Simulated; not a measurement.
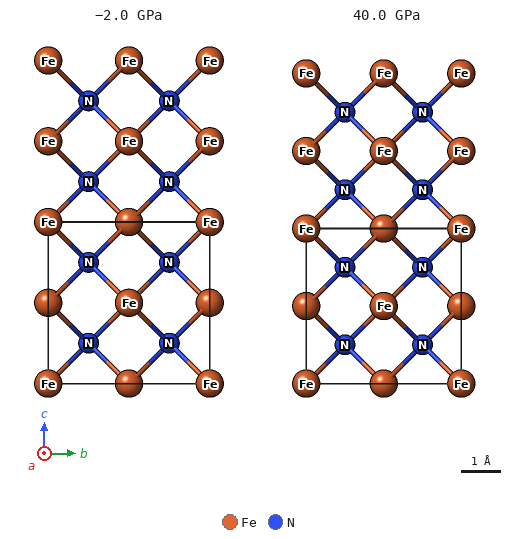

A crystal of FeN (set up in F-43m), relaxed (cell and atoms) at several target pressures. The picture shows the first and the last member. A ball-and-stick model of the conventional cell (4 times the calculation's cell), repeated 1 × 1 × 2 with one cell outlined, seen along the a axis. Lengths and directions refer to the drawn axes.

Computed with an electronic-structure code: DFT PBE, scalar-relativistic, plane waves, PAW. Set-up: plane-wave cutoff 420 eV; k-point mesh 18 × 18 × 18; occupations gaussian; smearing width 0.1 eV; no spin polarisation; cell and atoms relaxed; force threshold 0.008 eV/Å.

| pressure (GPa) | volume (Å³/atom) | a (Å) |
| --- | --- | --- |
| −2.0 | 9.488 | 4.234 |
| 0.0 | 9.416 | 4.223 |
| 2.0 | 9.347 | 4.213 |
| 5.0 | 9.249 | 4.198 |
| 10.0 | 9.097 | 4.175 |
| 20.0 | ? | ? |
| 40.0 | 8.393 | 4.064 |

> Estimate the missing row from the others, and compare with the calculation.

Murnaghan's form V = V₀(1 + B′P/B₀)^(−1/B′), with V₀ = 9.416 Å³ from the row at zero pressure, fits the other rows with B₀ = 269 GPa and B′ = 4.30 (largest miss 0.001 Å³). At 20.0 GPa it gives 9.416 × (1 + 4.30 × 20.0/269)^(−1/4.30) = 8.828 Å³ per atom. The calculation gives 8.831 Å³/atom (a = 4.134 Å). The estimate is 0.003 Å³/atom too low. From the first member to the last: Fe–N 1.833 → 1.760 Å.

The whole series:

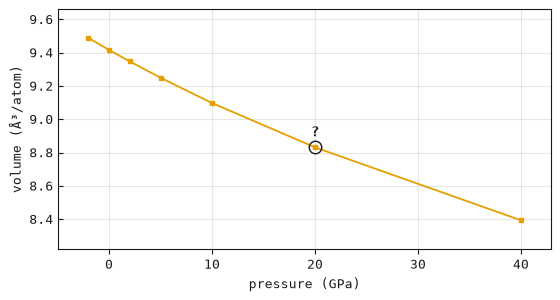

Run times: 7 of the runs behind this (inputs of 2 atoms) needed 6.1 to 28 s of wall time each (median 17 s), on one thread of Arm Neoverse V1 (where recorded). Of these: PBE cell relaxation, 28 s. Launch command of the longest: `dft run input.yaml --threads 1 --pin off --max-ram 2560MiB --backend cpu --events-out ev --progress --plain --runs-dir out`. Some hosts were shared, so the times are rough. The program was a development build.
